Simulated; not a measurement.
**Geometry relaxation, with input and output: Sr$_{4}$OF$_{8}$ (part 1 of 6)**

The run: geometry relaxation of Sr$_{4}$OF$_{8}$ (slab, 26 atoms in the cell). Method and program: DFT PBE, scalar-relativistic, plane waves, PAW, spin-polarised.

The structure derives from an entry of the Crystallography Open Database. The input holds or restrains some coordinates. Forces given for the steps count only the free coordinates. It belongs to a series of runs on one base structure; here: 1 O2 a cell, flat, over a top F site. Figures and captions count atoms from 1; the log counts them from 0 in places.

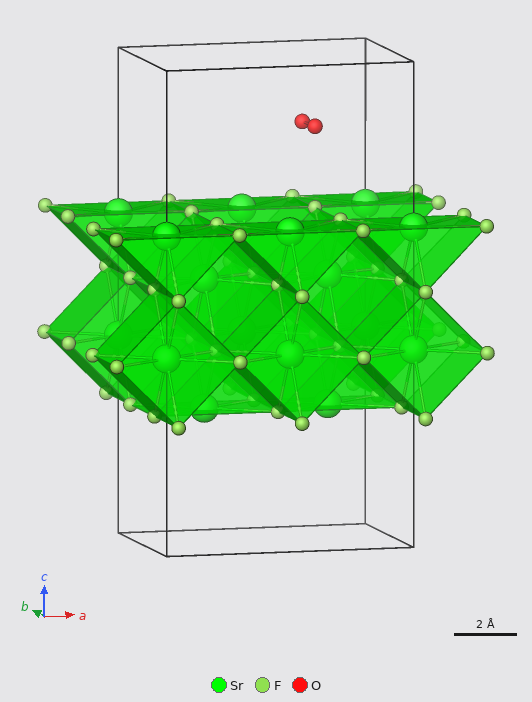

The structure as given in the input (polyhedral view of the cell of the calculation, with the vacuum cut short, seen slightly off an axis; polyhedra are completed across the faces of the cell). An atom can appear more than once, as a periodic image.

## Input
```yaml
crystal:
  lattice:
    - [8.282426145, 0.0, 0.0]
    - [0.0, 5.8565596918, 0.0]
    - [0.0, 0.0, 24.2118196087]
  atoms:
    - { symbol: Sr, position: [0.25, 0.5, 0.3304171322] }
    - { symbol: Sr, position: [0.75, 0.5, 0.3304171322] }
    - { symbol: F, position: [0.5, 0.75, 0.3304171322] }
    - { symbol: F, position: [0.0, 0.75, 0.3304171322] }
    - { symbol: F, position: [0.5, 0.25, 0.3304171322] }
    - { symbol: F, position: [0.0, 0.25, 0.3304171322] }
    - { symbol: Sr, position: [0.5, 0.0, 0.4159376164] }
    - { symbol: Sr, position: [0.0, 0.0, 0.4159376164] }
    - { symbol: F, position: [0.75, 0.25, 0.4159376164] }
    - { symbol: F, position: [0.25, 0.25, 0.4159376164] }
    - { symbol: F, position: [0.75, 0.75, 0.4159376164] }
    - { symbol: F, position: [0.25, 0.75, 0.4159376164] }
    - { symbol: Sr, position: [0.75, 0.5, 0.5048154158] }
    - { symbol: Sr, position: [0.25, 0.5, 0.5048154158] }
    - { symbol: F, position: [0.0, 0.749168375, 0.5013078247] }
    - { symbol: F, position: [0.5, 0.749168375, 0.5013078247] }
    - { symbol: F, position: [0.0, 0.250831625, 0.5013078247] }
    - { symbol: F, position: [0.5, 0.250831625, 0.5013078247] }
    - { symbol: Sr, position: [0.0, 0.0, 0.5808291823] }
    - { symbol: Sr, position: [0.5, 0.0, 0.5808291823] }
    - { symbol: F, position: [0.25, 0.2347801408, 0.5864078504] }
    - { symbol: F, position: [0.75, 0.2347801408, 0.5864078504] }
    - { symbol: F, position: [0.25, 0.7652198592, 0.5864078504] }
    - { symbol: F, position: [0.75, 0.7652198592, 0.5864078504] }
    - { symbol: O, position: [0.7396082545, 0.9755659036, 0.695445504], spin: 2.0 }
    - { symbol: O, position: [0.75, 0.7652198592, 0.695445504] }
basis:
  ecutwfc: 420
kpoints:
  mp_grid: { grid: [2, 3, 1] }
hamiltonian:
  xc: pbe
scf:
  occupations: { method: gaussian, width: 0.05 }
output:
  forces: true
  eigenvalues: true
  populations: true
  write_density: true
  write_potential: true
  elf: true
  volumetric_format: npy
magnetization:
  spin_polarized: true
relax:
  adjacent_minimum: "off"
  f_tol: 0.04
  max_steps: 100
  constraints: [{ sites: [0, 1, 2, 3, 4, 5, 6, 7, 8, 9, 10, 11] }]
efield:
  axis: 3
  dipole_correction: true
  ramp_width: 0.04
```

Launched with:
```bash
dft run input.yaml --threads 4 --pin off --max-ram 10240MiB --backend cpu --events-out ev --progress --plain --runs-dir out
```

## Log
```
Engine: dft, aarch64-unknown-linux-gnu
Pseudopotentials: kind: paw
Pseudopotential: Sr, paw, valence charge 10, recommended cutoff 420 eV (normal), Sr.paw
Pseudopotential: F, paw, valence charge 7, recommended cutoff 420 eV (normal), F.paw
Pseudopotential: O, paw, valence charge 6, recommended cutoff 420 eV (normal), O.paw
Functional definition: PBE
  parameter kappa = 0.804
  parameter beta = 0.06672455060314922
  exchange = pbe_x(kappa = kappa, mu = beta*pi^2/3)
  correlation = pbe_c(beta = beta)
Crystal: 26 atoms, lattice volume = 1174.431 Å³
Basis set: ecut = 420 eV, 22901 PW (Γ), exchange–correlation on 120×80×324 points (8 copies of the dense FFT grid, shifted against one another)
Bands: 129, of which v1, the nominal top of the filled ones, is band 102 counted from 1 (101 counted from 0)
Symmetry: 1 space group operations
k-points: 4 of 6 (time reversal used)
Non-local potential: Sr, projectors of the file, l = 0: 3, l = 1: 2, l = 2: 2
Non-local potential: F, projectors of the file, l = 0: 2, l = 1: 2, l = 2: 1
Non-local potential: O, projectors of the file, l = 0: 2, l = 1: 2, l = 2: 1
PAW form: soft (Blöchl's): semilocal exchange-correlation on the pseudo side does not see the compensation charge
PAW one-centre angular grid: Sr, 110 points (default); XC on 64 Gauss nodes
PAW one-centre angular grid: F, 110 points (default); XC on 64 Gauss nodes
PAW one-centre angular grid: O, 110 points (default); XC on 64 Gauss nodes
Initial density: superposition of atomic densities (neutral atoms: chi_scale 0, normalization atom)
Starting moments: Σ|m| = 2 μB on 1 of 26 sites
Initial wavefunctions: pseudopotential atomic-orbital guess
Functional: x = pbe(κ = 0.804, μ = 0.2195149727645171), c = pbe(β = 0.06672455060314922)
SCF iter   1: F=—  HF=-42479.795638 eV  |F-HF|=—  |Δ(HF+E_count)|=         —  Δρ=3.55e-2 (↑3.55e-2 ↓3.28e-2)  dr2=5.30e1  dr2_m=1.23e0  M=2.000 μB ∫|m|=2.028 μB  β_m=0.30  ethr=3.10e-3  p=0.000 e·Å  D=4.78e-7 V/Å  ΔV_dip=-0.00 eV  dr2_dipole=1.48e-3  V_vac-E_F(+/−)=6.79/6.79 eV  ⟨swp⟩=11.8  Hψ=6294  notcnv=0  defer=65
efield: sawtooth ramp at fractional position 0.9929 (placed from the atoms, in the widest stretch of the axis that holds none; the zero of the levels goes with the place), width 0.0400; the density the first Hamiltonian is built on has a dipole p = 0.000 e·Å; the dipole correction subtracts the counter field D = 4.78e-7 V/Å, which shifts the + side's vacuum level by -0.00 eV against the − side's; the planar-averaged density in the ramp window peaks in size at 1.3e-6 e/Å³
preconditioner: auto → Resta (q_TF=auto, 2.038 Å⁻¹)  ε∞=1.8  [insulator: Δε(μ)=1.496 eV  Ē_g=14.931 eV  σ=0.050 eV  W_gap=1.00  n_scr=172 (ndim 8)  ℏωp=13.4 eV  f_vac=0.561  D(μ)=0.00/eV (n_scr^D=0)  ε∞_Penn≈1.8  vacuum switching on, ρ_ref=1.6e-2 e/Å³]
spin=Collinear: Resta preconditioning applied to the charge; magnetization (m = ρ↑ − ρ↓) channel mixes plain (no charge-response kernel on spin).
SCF iter   2: F=—  HF=-42465.619684 eV  |F-HF|=—  |Δ(HF+E_count)|=    1.42e1  Δρ=1.49e-2 (↑1.39e-2 ↓1.49e-2)  dr2=8.51e0  dr2_m=1.07e0  M=2.000 μB ∫|m|=2.032 μB  β_m=0.30  ethr=3.10e-3  p=-0.055 e·Å  D=-8.53e-3 V/Å  ΔV_dip=0.21 eV  dr2_dipole=3.45e-4  V_vac-E_F(+/−)=6.42/6.22 eV  ⟨swp⟩=2.8  Hψ=2015  notcnv=0  defer=170  κ⁻¹=1.0e0(r=1)
SCF iter   3: F=—  HF=-42463.930883 eV  |F-HF|=—  |Δ(HF+E_count)|=    1.69e0  Δρ=1.10e-2 (↑1.10e-2 ↓9.26e-3)  dr2=2.14e0  dr2_m=4.91e-1  M=2.000 μB ∫|m|=2.044 μB  β_m=0.30  ethr=3.10e-3  p=-0.097 e·Å  D=-1.49e-2 V/Å  ΔV_dip=0.36 eV  dr2_dipole=6.46e-5  V_vac-E_F(+/−)=6.20/5.84 eV  ⟨swp⟩=3.0  Hψ=1853  notcnv=0  defer=174  κ⁻¹=4.4e-2(r=2)
SCF iter   4: F=—  HF=-42463.801093 eV  |F-HF|=—  |Δ(HF+E_count)|=   1.30e-1  Δρ=7.89e-3 (↑6.44e-3 ↓7.89e-3)  dr2=6.88e-1  dr2_m=3.80e-1  M=2.000 μB ∫|m|=2.039 μB  β_m=0.30  ethr=1.05e-3  p=-0.123 e·Å  D=-1.90e-2 V/Å  ΔV_dip=0.46 eV  dr2_dipole=1.61e-5  V_vac-E_F(+/−)=5.96/5.50 eV  ⟨swp⟩=3.2  Hψ=1797  notcnv=0  defer=177  κ⁻¹=2.3e-2(r=3)
SCF iter   5: F=—  HF=-42463.880038 eV  |F-HF|=—  |Δ(HF+E_count)|=   7.89e-2  Δρ=4.31e-3 (↑4.31e-3 ↓4.15e-3)  dr2=3.84e-2  dr2_m=1.83e-1  M=2.000 μB ∫|m|=2.038 μB  β_m=0.30  ethr=3.37e-4  p=-0.152 e·Å  D=-2.34e-2 V/Å  ΔV_dip=0.57 eV  dr2_dipole=1.70e-7  V_vac-E_F(+/−)=5.66/5.10 eV  ⟨swp⟩=4.0  Hψ=2041  notcnv=0  defer=174  κ⁻¹=2.5e-4(r=4)
SCF iter   6: F=—  HF=-42463.938921 eV  |F-HF|=—  |Δ(HF+E_count)|=   5.89e-2  Δρ=3.56e-3 (↑3.09e-3 ↓3.56e-3)  dr2=1.22e-2  dr2_m=1.16e-1  M=2.000 μB ∫|m|=2.040 μB  β_m=0.30  ethr=1.88e-5  p=-0.159 e·Å  D=-2.45e-2 V/Å  ΔV_dip=0.59 eV  dr2_dipole=7.22e-8  V_vac-E_F(+/−)=5.60/5.00 eV  ⟨swp⟩=2.5  Hψ=1992  notcnv=0  defer=174  κ⁻¹=5.9e-5(r=5)
SCF iter   7: F=—  HF=-42463.963356 eV  |F-HF|=—  |Δ(HF+E_count)|=   2.44e-2  Δρ=2.77e-3 (↑2.35e-3 ↓2.77e-3)  dr2=4.90e-3  dr2_m=6.99e-2  M=2.000 μB ∫|m|=2.042 μB  β_m=0.30  ethr=5.96e-6  p=-0.158 e·Å  D=-2.44e-2 V/Å  ΔV_dip=0.59 eV  dr2_dipole=3.75e-7  V_vac-E_F(+/−)=5.62/5.03 eV  ⟨swp⟩=2.6  Hψ=1655  notcnv=0  defer=174  κ⁻¹=1.4e-5(r=6)
SCF iter   8: F=—  HF=-42463.977961 eV  |F-HF|=—  |Δ(HF+E_count)|=   1.46e-2  Δρ=1.95e-3 (↑1.95e-3 ↓1.80e-3)  dr2=5.03e-4  dr2_m=3.76e-2  M=2.000 μB ∫|m|=2.044 μB  β_m=1.20  ethr=2.40e-6  p=-0.157 e·Å  D=-2.43e-2 V/Å  ΔV_dip=0.59 eV  dr2_dipole=2.70e-7  V_vac-E_F(+/−)=5.62/5.03 eV  ⟨swp⟩=2.5  Hψ=1815  notcnv=0  defer=174
Mixer restart at iter 8: flushing history
spin-set hold released at iteration 8 (site moments contracting): the magnetisation degrees of freedom join the quasi-Newton model from the next iteration; the mixer history was flushed
SCF iter   9: F=—  HF=-42463.991045 eV  |F-HF|=—  |Δ(HF+E_count)|=   1.31e-2  Δρ=6.50e-4 (↑1.93e-4 ↓6.50e-4)  dr2=7.66e-3  dr2_m=9.43e-4  M=2.000 μB ∫|m|=2.050 μB  β_m=0.33  ethr=2.47e-7  p=-0.157 e·Å  D=-2.42e-2 V/Å  ΔV_dip=0.59 eV  dr2_dipole=1.29e-7  V_vac-E_F(+/−)=5.59/5.01 eV  ⟨swp⟩=3.0  Hψ=2165  notcnv=0  defer=174
density mixer auto → msr1: gapped (density of states about μ 0.10 of a free-electron gas's, 172 screened modes)
SCF iter  10: F=—  HF=-42463.994387 eV  |F-HF|=—  |Δ(HF+E_count)|=   3.34e-3  Δρ=3.15e-4 (↑3.15e-4 ↓1.25e-4)  dr2=9.00e-4  dr2_m=1.49e-4  M=2.000 μB ∫|m|=2.050 μB  β_m=0.39  ethr=2.47e-7  p=-0.157 e·Å  D=-2.41e-2 V/Å  ΔV_dip=0.58 eV  dr2_dipole=2.70e-7  V_vac-E_F(+/−)=5.59/5.01 eV  ⟨swp⟩=3.0  Hψ=1824  notcnv=0  defer=174
SCF iter  11: F=—  HF=-42463.996632 eV  |F-HF|=—  |Δ(HF+E_count)|=   2.24e-3  Δρ=1.87e-4 (↑1.22e-4 ↓1.87e-4)  dr2=7.46e-4  dr2_m=1.19e-4  M=2.000 μB ∫|m|=2.050 μB  β_m=0.52  ethr=2.47e-7  p=-0.156 e·Å  D=-2.40e-2 V/Å  ΔV_dip=0.58 eV  dr2_dipole=3.19e-8  V_vac-E_F(+/−)=5.59/5.01 eV  ⟨swp⟩=2.5  Hψ=1614  notcnv=0  defer=174
SCF iter  12: F=—  HF=-42463.998232 eV  |F-HF|=—  |Δ(HF+E_count)|=   1.60e-3  Δρ=2.99e-5 (↑2.85e-5 ↓2.99e-5)  dr2=2.04e-6  dr2_m=8.20e-6  M=2.000 μB ∫|m|=2.050 μB  β_m=0.75  ethr=2.47e-7  p=-0.155 e·Å  D=-2.39e-2 V/Å  ΔV_dip=0.58 eV  dr2_dipole=5.03e-11  V_vac-E_F(+/−)=5.59/5.01 eV  ⟨swp⟩=3.0  Hψ=1848  notcnv=0  defer=174
SCF iter  13: F=-42463.998235 eV  HF=-42463.998237 eV  |F-HF|=2.92e-6  |Δ(HF+E_count)|=   5.73e-6  Δρ=1.29e-5 (↑1.08e-5 ↓1.29e-5)  dr2=3.47e-6  dr2_m=2.96e-7  M=2.000 μB ∫|m|=2.050 μB  ethr=1.00e-9  p=-0.155 e·Å  D=-2.39e-2 V/Å  ΔV_dip=0.58 eV  dr2_dipole=5.24e-10  V_vac-E_F(+/−)=5.59/5.01 eV  ⟨swp⟩=33.6  Hψ=12954  notcnv=0
SCF 1 converged in 13 iterations: F = -42463.998235 eV  dr2 = 3.47e-6
  greatest PAW one-centre occupation: 0.987 electrons in one spin orbital (limit 2), on the Sr atom at site 7 (counted from 0), in its partial waves of l = 0
relax step   1: F+E_penalty+E_count = -42463.99823458 eV  Δ(F+E_penalty+E_count) = +0.000e0 eV  max|allowed force component| = 9.020e-1 eV/Å  Δτ_max = 0.0000 Å  (13 SCF iters, dr2 threshold 4.00e-5 eV, accepted)
Initial density: handed on by an earlier stage of this run
Starting moments: Σ|m| = 2 μB on 1 of 26 sites; this step starts from the density that it was given
Initial wavefunctions: those handed on with the density
iter 1 solved again at ethr=4.40e-5 eV; its pass at ethr=3.10e-3 eV (dr2=8.98e-2 eV) is discarded
SCF iter   1: F=—  HF=-42463.696172 eV  |F-HF|=—  |Δ(HF+E_count)|=         —  Δρ=7.59e-3 (↑7.59e-3 ↓5.02e-3)  dr2=8.96e-2  dr2_m=3.61e-1  M=2.000 μB ∫|m|=2.048 μB  β_m=1.20  ethr=4.40e-5  p=-0.155 e·Å  D=-2.39e-2 V/Å  ΔV_dip=0.58 eV  dr2_dipole=3.93e-4  V_vac-E_F(+/−)=5.58/5.01 eV  ⟨swp⟩=2.0  Hψ=4056  notcnv=0  defer=151
efield: sawtooth ramp at fractional position 0.9929 (handed on by an earlier solve), width 0.0400; the density the first Hamiltonian is built on has a dipole p = -0.155 e·Å; the dipole correction subtracts the counter field D = -2.39e-2 V/Å, which shifts the + side's vacuum level by +0.58 eV against the − side's; the planar-averaged density in the ramp window peaks in size at 8.0e-7 e/Å³
preconditioner: auto → Resta (q_TF=auto, 2.038 Å⁻¹)  ε∞=1.9  [insulator: Δε(μ)=1.710 eV  Ē_g=15.287 eV  σ=0.050 eV  W_gap=1.00  n_scr=172 (ndim 8)  ℏωp=14.8 eV  f_vac=0.623  D(μ)=0.00/eV (n_scr^D=0)  ε∞_Penn≈1.9  vacuum switching on, ρ_ref=1.7e-2 e/Å³]
spin=Collinear: Resta preconditioning applied to the charge; magnetization (m = ρ↑ − ρ↓) channel mixes plain (no charge-response kernel on spin).
SCF iter   2: F=—  HF=-42464.039127 eV  |F-HF|=—  |Δ(HF+E_count)|=   3.43e-1  Δρ=2.37e-3 (↑1.56e-3 ↓2.37e-3)  dr2=3.64e-2  dr2_m=5.66e-3  M=2.000 μB ∫|m|=2.049 μB  β_m=1.20  ethr=4.39e-5  p=-0.141 e·Å  D=-2.17e-2 V/Å  ΔV_dip=0.53 eV  dr2_dipole=1.38e-4  V_vac-E_F(+/−)=5.55/5.02 eV  ⟨swp⟩=3.0  Hψ=1953  notcnv=0  defer=151  κ⁻¹=1.0e0(r=1)
density mixer auto → broyden: gapped, where msr1 would fit the directions that read negative (density of states about μ 0.10 of a free-electron gas's, 172 screened modes)
SCF iter   3: F=—  HF=-42464.045324 eV  |F-HF|=—  |Δ(HF+E_count)|=   6.20e-3  Δρ=1.34e-3 (↑1.34e-3 ↓1.30e-3)  dr2=1.55e-2  dr2_m=6.09e-5  M=2.000 μB ∫|m|=2.048 μB  β_m=1.20  ethr=1.78e-5  p=-0.133 e·Å  D=-2.05e-2 V/Å  ΔV_dip=0.50 eV  dr2_dipole=5.39e-5  V_vac-E_F(+/−)=5.53/5.04 eV  ⟨swp⟩=2.0  Hψ=1758  notcnv=0  defer=158  κ⁻¹=2.0e-2(r=2)
SCF iter   4: F=—  HF=-42464.047720 eV  |F-HF|=—  |Δ(HF+E_count)|=   2.40e-3  Δρ=6.45e-4 (↑5.67e-4 ↓6.45e-4)  dr2=3.44e-3  dr2_m=6.76e-5  M=2.000 μB ∫|m|=2.048 μB  β_m=1.20  ethr=7.62e-6  p=-0.123 e·Å  D=-1.89e-2 V/Å  ΔV_dip=0.46 eV  dr2_dipole=2.97e-6  V_vac-E_F(+/−)=5.51/5.05 eV  ⟨swp⟩=2.0  Hψ=1756  notcnv=0  defer=161  κ⁻¹=5.0e-3(r=3)
SCF iter   5: F=—  HF=-42464.048411 eV  |F-HF|=—  |Δ(HF+E_count)|=   6.91e-4  Δρ=2.67e-4 (↑2.67e-4 ↓2.61e-4)  dr2=5.46e-4  dr2_m=8.40e-5  M=2.000 μB ∫|m|=2.048 μB  β_m=1.20  ethr=1.69e-6  p=-0.119 e·Å  D=-1.84e-2 V/Å  ΔV_dip=0.44 eV  dr2_dipole=1.03e-9  V_vac-E_F(+/−)=5.50/5.06 eV  ⟨swp⟩=2.0  Hψ=1718  notcnv=0  defer=161  κ⁻¹=4.3e-3(r=4)
SCF iter   6: F=—  HF=-42464.048679 eV  |F-HF|=—  |Δ(HF+E_count)|=   2.68e-4  Δρ=7.99e-5 (↑6.81e-5 ↓7.99e-5)  dr2=8.32e-5  dr2_m=1.76e-6  M=2.000 μB ∫|m|=2.048 μB  β_m=1.20  ethr=2.68e-7  p=-0.117 e·Å  D=-1.81e-2 V/Å  ΔV_dip=0.44 eV  dr2_dipole=4.95e-7  V_vac-E_F(+/−)=5.50/5.06 eV  ⟨swp⟩=2.0  Hψ=1594  notcnv=0  defer=161  κ⁻¹=1.6e-4(r=5)
SCF iter   7: F=-42464.048703 eV  HF=-42464.048700 eV  |F-HF|=3.77e-6  |Δ(HF+E_count)|=   2.06e-5  Δρ=3.59e-5 (↑3.59e-5 ↓3.51e-5)  dr2=2.18e-5  dr2_m=4.27e-7  M=2.000 μB ∫|m|=2.048 μB  ethr=2.49e-8  p=-0.118 e·Å  D=-1.82e-2 V/Å  ΔV_dip=0.44 eV  dr2_dipole=1.04e-7  V_vac-E_F(+/−)=5.50/5.06 eV  ⟨swp⟩=26.4  Hψ=10648  notcnv=0
SCF 2 converged in 7 iterations: F = -42464.048703 eV  dr2 = 2.18e-5
[... from here on the iterations of each SCF are left out, up to the last one ...]
relax step   2: F+E_penalty+E_count = -42464.04870333 eV  Δ(F+E_penalty+E_count) = -5.047e-2 eV  max|allowed force component| = 4.274e-1 eV/Å  Δτ_max = 0.1915 Å  (7 SCF iters, dr2 threshold 5.09e-5 eV, accepted)
[... from here on the SCF iterations and repeated set-up lines of each step are left out, up to the last step ...]
SCF 3 converged in 8 iterations: F = -42464.069588 eV  dr2 = 5.69e-7
relax step   3: F+E_penalty+E_count = -42464.06958769 eV  Δ(F+E_penalty+E_count) = -2.088e-2 eV  max|allowed force component| = 4.995e-1 eV/Å  Δτ_max = 0.1956 Å  (8 SCF iters, dr2 threshold 1.14e-5 eV, accepted)
SCF 4 converged in 7 iterations: F = -42464.080535 eV  dr2 = 2.16e-5
relax step   4: F+E_penalty+E_count = -42464.08053472 eV  Δ(F+E_penalty+E_count) = -1.095e-2 eV  max|allowed force component| = 5.813e-1 eV/Å  Δτ_max = 0.1927 Å  (7 SCF iters, dr2 threshold 5.60e-5 eV, accepted)
SCF 5 converged in 7 iterations: F = -42464.082161 eV  dr2 = 2.49e-5
relax step   5: F+E_penalty+E_count = -42464.08216075 eV  Δ(F+E_penalty+E_count) = -1.626e-3 eV  max|allowed force component| = 1.037e0 eV/Å  Δτ_max = 0.2000 Å  (7 SCF iters, dr2 threshold 1.00e-4 eV, accepted)
SCF 6 converged in 7 iterations: F = -42464.093361 eV  dr2 = 1.67e-5
relax step   6: F+E_penalty+E_count = -42464.09336081 eV  Δ(F+E_penalty+E_count) = -1.120e-2 eV  max|allowed force component| = 7.475e-2 eV/Å  Δτ_max = 0.1622 Å  (7 SCF iters, dr2 threshold 1.00e-4 eV, accepted)
SCF 7 converged in 11 iterations: F = -42464.093013 eV  dr2 = 6.31e-10
relax step   7: F+E_penalty+E_count = -42464.09301298 eV  Δ(F+E_penalty+E_count) = +3.478e-4 eV  max|allowed force component| = 3.825e-1 eV/Å  Δτ_max = 0.0542 Å  (11 SCF iters, rejected (line search))
SCF 8 converged in 8 iterations: F = -42464.094003 eV  dr2 = 4.44e-8
relax step   8: F+E_penalty+E_count = -42464.09400331 eV  Δ(F+E_penalty+E_count) = -6.425e-4 eV  max|allowed force component| = 1.572e-2 eV/Å  Δτ_max = 0.0266 Å  (8 SCF iters, accepted)
SCF 9 converged in 11 iterations: F = -42464.093685 eV  dr2 = 1.28e-9
relax step   9: F+E_penalty+E_count = -42464.09368534 eV  Δ(F+E_penalty+E_count) = +3.180e-4 eV  max|allowed force component| = 4.060e-1 eV/Å  Δτ_max = 0.0992 Å  (11 SCF iters, rejected (line search))
SCF 10 converged in 9 iterations: F = -42464.094849 eV  dr2 = 2.38e-8
relax step  10: F+E_penalty+E_count = -42464.09484876 eV  Δ(F+E_penalty+E_count) = -8.455e-4 eV  max|allowed force component| = 6.554e-2 eV/Å  Δτ_max = 0.0481 Å  (9 SCF iters, accepted)
SCF 11 converged in 10 iterations: F = -42464.095289 eV  dr2 = 5.51e-10
relax step  11: F+E_penalty+E_count = -42464.09528906 eV  Δ(F+E_penalty+E_count) = -4.403e-4 eV  max|allowed force component| = 7.920e-2 eV/Å  Δτ_max = 0.0491 Å  (10 SCF iters, accepted)
SCF 12 converged in 9 iterations: F = -42464.095952 eV  dr2 = 2.13e-8
relax step  12: F+E_penalty+E_count = -42464.09595206 eV  Δ(F+E_penalty+E_count) = -6.630e-4 eV  max|allowed force component| = 1.277e-1 eV/Å  Δτ_max = 0.0731 Å  (9 SCF iters, dr2 threshold 6.27e-6 eV, accepted)
SCF 13 converged in 7 iterations: F = -42464.097106 eV  dr2 = 5.42e-6
relax step  13: F+E_penalty+E_count = -42464.09710567 eV  Δ(F+E_penalty+E_count) = -1.154e-3 eV  max|allowed force component| = 1.185e-1 eV/Å  Δτ_max = 0.1100 Å  (7 SCF iters, dr2 threshold 1.63e-5 eV, accepted)
SCF 14 converged in 7 iterations: F = -42464.099041 eV  dr2 = 7.53e-6
relax step  14: F+E_penalty+E_count = -42464.09904132 eV  Δ(F+E_penalty+E_count) = -1.936e-3 eV  max|allowed force component| = 3.911e-2 eV/Å  Δτ_max = 0.1648 Å  (7 SCF iters, dr2 threshold 1.21e-5 eV, accepted)
SCF 15 converged in 5 iterations: F = -42464.099043 eV  dr2 = 2.62e-8
relax step  15: F+E_penalty+E_count = -42464.09904300 eV  Δ(F+E_penalty+E_count) = -1.674e-6 eV  max|allowed force component| = 3.949e-2 eV/Å  Δτ_max = 0.0000 Å  (5 SCF iters, accepted)
SCF 16 converged in 10 iterations: F = -42464.101438 eV  dr2 = 1.10e-8
```

The PBE relaxation behind this (26 atoms in its input) took 19 min of wall time on 4 threads of Arm Neoverse V2, with a peak memory of 3.3 GiB. The host was shared, so the time is rough. The program was a development build.
